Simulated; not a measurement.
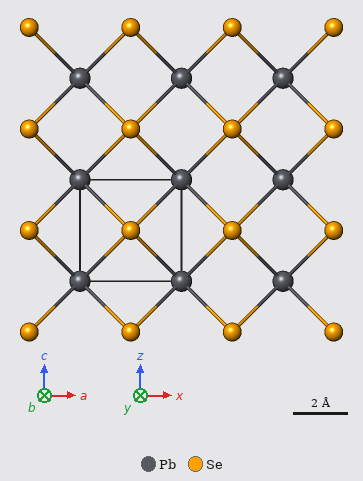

A scan of a crystal of PbSe (Pm-3m): the cell is strained in shear in the xz plane, with the atoms kept at their fractional coordinates. x, y and z are the Cartesian axes of the input. The picture shows the reference cell. The picture is a ball-and-stick view of the cell of the calculation, repeated 2 × 2 × 2 with one cell outlined, seen along the b axis.

Computed with DFT PBE+D3(BJ), scalar-relativistic, plane waves, PAW. (plane-wave cutoff 420 eV; k-point mesh 12 × 12 × 12; occupations gaussian; smearing width 0.15 eV; no spin polarisation). Energies (free energies at the smearing named) are counted from the cell as listed in its source, which wasn't relaxed.

```
CELL_PARAMETERS angstrom
3.78432 0.00000 0.00000
0.00000 3.78432 0.00000
0.00000 0.00000 3.78432
ATOMIC_POSITIONS crystal
Pb 0.00000 0.00000 0.00000
Se 0.50000 0.50000 0.50000
```

Predict the energy profile (the strain: −0.060, −0.030, 0.000, 0.015, 0.045).

| engineering shear strain | E − E(ref) (meV/atom) |
| --- | --- |
| −0.060 | 1.72 |
| −0.030 | 0.43 |
| 0.000 | 0.00 |
| 0.015 | 0.11 |
| 0.045 | 0.97 |

Of the computed points the lowest is at the strain 0.00, 0.00 meV/atom. The end points stand at 1.72 meV/atom (−0.06) and 0.97 meV/atom (0.045). The unrelaxed reference is under a pressure of −2.3 GPa. The distortion takes the space group from Pm-3m to Cmmm. At the strain −0.06 the cell of the drawing goes a 3.784 → 3.786 Å, c 3.784 → 3.786 Å, β 90.0° → 93.4°.

Timing: 5 of the runs behind this (PBE+D3(BJ) single point; inputs of 2 atoms) needed 8.4 to 29 s of wall time each (median 28 s), on one thread (processor not recorded). The program was a development build.
